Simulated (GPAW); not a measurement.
The GPAW input:

run.py:
```python
import numpy as np
from ase.dft.bandgap import bandgap
from ase.io import read, write
from ase.units import GPa
from gpaw import GPAW, PW
from gpaw.spinorbit import soc_eigenstates

atoms = read('AlAs.xyz')

calc = GPAW(mode=PW(600),
            xc='M06-L',
            kpts={'size': (8, 8, 8), 'gamma': True},
            occupations={'name': 'fermi-dirac', 'width': 0.05},
            nbands=11,
            convergence={'density': 1e-05, 'energy': 1e-05},
            maxiter=150,
            txt='gpaw.txt')
atoms.calc = calc
energy = atoms.get_potential_energy()
forces = atoms.get_forces()
stress = atoms.get_stress()
calc.write('gs.gpw')
write('result.traj', atoms)
print(f'Energy: {energy:.6f} eV')
print('Forces (eV/A):')
print(forces.round(4))
print('Stress (GPa):', (stress / GPa).round(3))
print('Fermi level:', round(calc.get_fermi_level(), 4), 'eV')
print(f'Gap: {bandgap(calc)[0]:.4f} eV, direct: {bandgap(calc, direct=True)[0]:.4f} eV')

path = atoms.cell.bandpath('GXWKGLUWLK,UX', npoints=80, eps=1e-4)
bs_calc = calc.fixed_density(kpts=path, symmetry='off', nbands=21,
                             convergence={'bands': 'CBM+6.0', 'eigenstates': 1e-6}, txt='bands.txt')
bs = bs_calc.band_structure()
bs.write('bs.json')
print(f'Gap on the path: {bandgap(bs_calc)[0]:.4f} eV')

soc = soc_eigenstates(bs_calc, theta=54.7, phi=45, ignore_xc_potential=True)
np.savetxt('soc_bands.dat', soc.eigenvalues(), fmt='%.4f')
mesh = soc_eigenstates('gs.gpw', theta=54.7, phi=45, ignore_xc_potential=True)
np.savetxt('soc_mesh.dat', mesh.eigenvalues(), fmt='%.4f')
print('Fermi level with spin-orbit coupling:', round(mesh.fermi_level, 4), 'eV')
```

AlAs.xyz:
```
2
Lattice="0.0000000000 2.8304000000 2.8304000000 2.8304000000 0.0000000000 2.8304000000 2.8304000000 2.8304000000 0.0000000000" Properties=species:S:1:pos:R:3 pbc="T T T"
As     4.2456000000      4.2456000000      4.2456000000
Al     0.0000000000      0.0000000000      0.0000000000
```

System: zincblende AlAs, space group F-43m (No. 216), 2 atoms in the primitive cell.

GPAW 26.7.0; M06-L, GPAW PAW data sets (gpaw-data 1.2.1), spin-orbit coupling, no magnetisation, 8×8×8 k mesh, 600 eV cutoff, Fermi-Dirac smearing of 0.05 eV.

What will the band structure look like? The path is Γ–X–W–K–Γ–L–U–W–L–K|U–X.

A semiconductor. The gap along this path is 1.38 eV and indirect, from the valence-band top at Γ to the conduction-band bottom at X; the smallest direct gap is 2.23 eV, at Γ. The valence-band top at Γ is fourfold; a twofold level follows 0.30 eV lower. The top valence band spans 3.0 eV and the lowest conduction band 2.9 eV. The direct gaps are 2.23 eV at Γ, 4.20 eV at K and 4.20 eV at U.

Spin-orbit coupling was added after a scalar SCF, so levels and gaps hold it while energy, forces, pressure and moments don't. This program's spin-orbit splittings come out too wide for heavy elements. The PAW data sets were made with another functional.

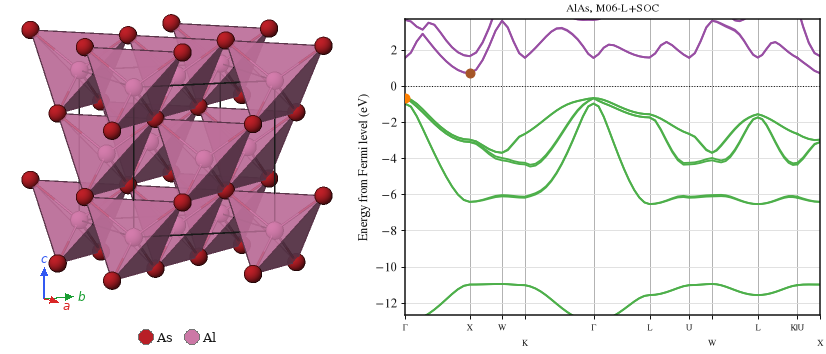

Band structure, beside the structure. Energies are counted from the Fermi level.

Cost: the M06-L band structure behind this (2 atoms in its input) took 69 s on one thread of Intel Xeon 6975P-C (Granite Rapids). The host was shared with other jobs.
